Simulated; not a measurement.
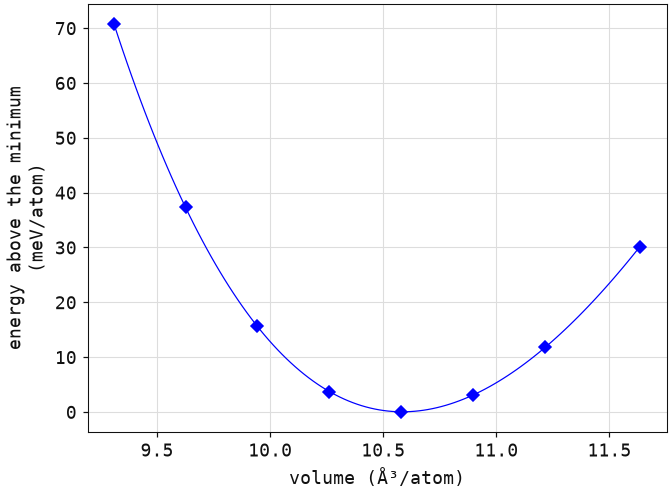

The figure shows the energy above the minimum against volume.

Computed with an electronic-structure code: third-order Birch-Murnaghan fit to density functional energies at scaled volumes of the given relaxed cell, shape and atoms relaxed at each volume (as far as symmetry leaves them free); energies count from the fitted minimum; plane waves with PAW datasets, Γ-centred k mesh. Level: r2SCAN, no spin polarisation.

For which of these solids was it computed?
A. Li₂Se, Fm-3m (No. 225)
B. SrPd₅, P6/mmm (No. 191)
C. LiNbO₃, R3c (No. 161)

C, LiNbO₃: energy above the minimum from −0.1 meV/atom to 70.7 meV/atom, V0 10.58 Å³/atom, B0 113 GPa. The others give: Li₂Se, energy above the minimum from 0.0 meV/atom to 7.6 meV/atom, V0 17.87 Å³/atom, B0 35.3 GPa; SrPd₅, energy above the minimum from 0.0 meV/atom to 68.1 meV/atom, V0 18.56 Å³/atom, B0 119 GPa.

Time and hardware: 19 of the runs behind this (inputs of 3 to 10 atoms) took 8 s to 3.7 min of wall time each (median 2.5 min), on 1 to 2 threads of various Arm Neoverse and Intel Xeon processors. The hosts were shared, so the times are rough. The program was a development build.
